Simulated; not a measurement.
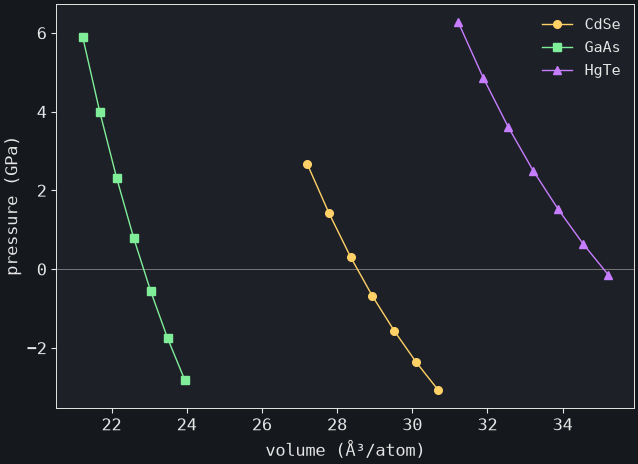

The picture above shows the pressure against volume, with one curve for each compound, for CdSe, GaAs and HgTe (all in space group F-43m (No. 216)).

Computed with an electronic-structure code: plane-wave DFT, no spin polarisation; energies at scaled volumes of the given cell, shape and fractions fixed, counted from the fit's minimum, third-order Birch-Murnaghan fit. Level: PBE with D3(BJ).

```json
{"setting": "occupations", "value": "Fermi–Dirac"}
{"setting": "smearing width", "value": "0.05 eV"}
{"setting": "potentials", "value": "built-in PAW"}
{"setting": "wave cutoff", "value": "420 eV"}
{"setting": "density cutoff", "value": "1680 eV"}
```

Settings that differ: CdSe: k mesh 8×8×8; GaAs: k mesh 8×8×8; HgTe: k mesh 7×7×7.

### Order the curves by fitted equilibrium volume, smallest first.

GaAs 22.849, CdSe 28.533, HgTe 35.082 Å³/atom.

### Order the curves by fitted bulk modulus, smallest first.

HgTe 39.8, CdSe 50.1, GaAs 67.5 GPa.

Limits of the calculation: the fit and the printed pressures may not fully agree, or the minimum may lie near the end of the range (HgTe); spin-orbit coupling left out, heavy elements (HgTe).

Time and hardware: 3 timed runs behind this (PBE+D3(BJ) equation of state; inputs of 2 atoms) needed 9.1 to 15 s of wall time each, on 2 threads of Arm Neoverse V1. The hosts were shared, and the program was a development build.
